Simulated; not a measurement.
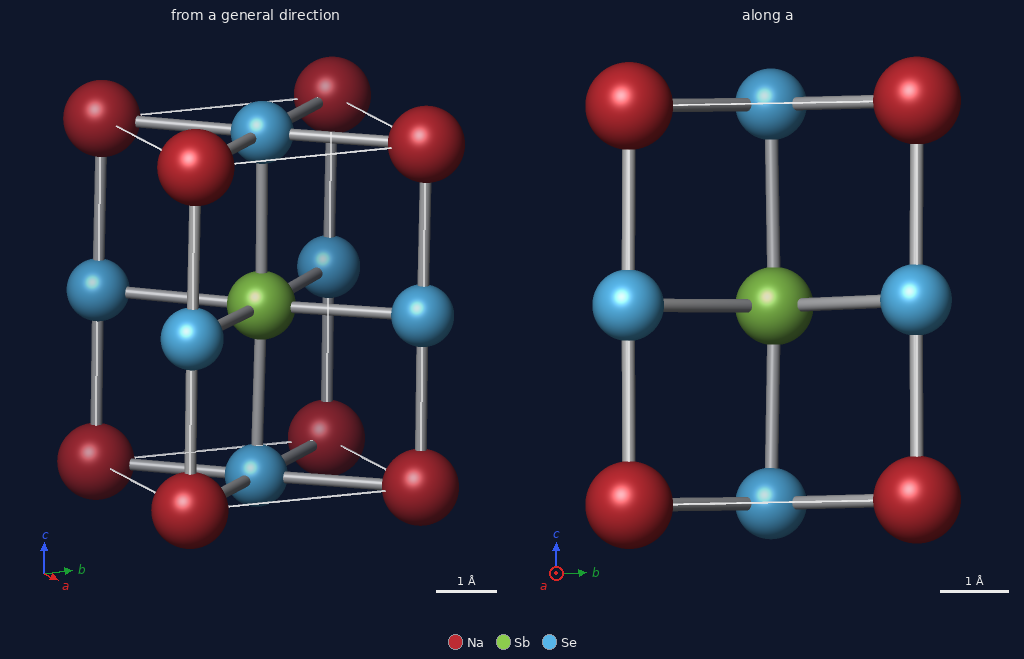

We look at a ball-and-stick model of the crystal from a general direction and along the a axis. The parallelepiped is the unit cell.

Cell parameters: a = 4.19 Å, b = 4.27 Å, c = 5.92 Å, α = 88.93°, β = 89.64°, γ = 92.26°.

Sticks mark Na–Se up to 3.69 Å, Sb–Se up to 3.37 Å (cut-off distances).

Work out the formula from the picture.

Answer. NaSbSe2. The cell holds 1 Na, 1 Sb, 2 Se, counting shared atoms by their share.

What lies around Sb?

Answer. Six Se in an octahedral arrangement at about 2.9 to 3.1 Å.

What is the dimensionality of the bonded network?

Answer. The bonds build a three-dimensional framework.

The starting point was a structure listed in the Materials Project. The cell was then strained or its atoms displaced on purpose. The program was used for an electronic-structure calculation on it.

The PBE single point behind this (4 atoms in its input) took 2.8 min (wall time) on one thread (processor not recorded). Launch command: `dft run input.yaml --threads 1 --pin off --max-ram 1331MiB --backend cpu --events-out ev --progress --plain --runs-dir out`. The program was a development build.
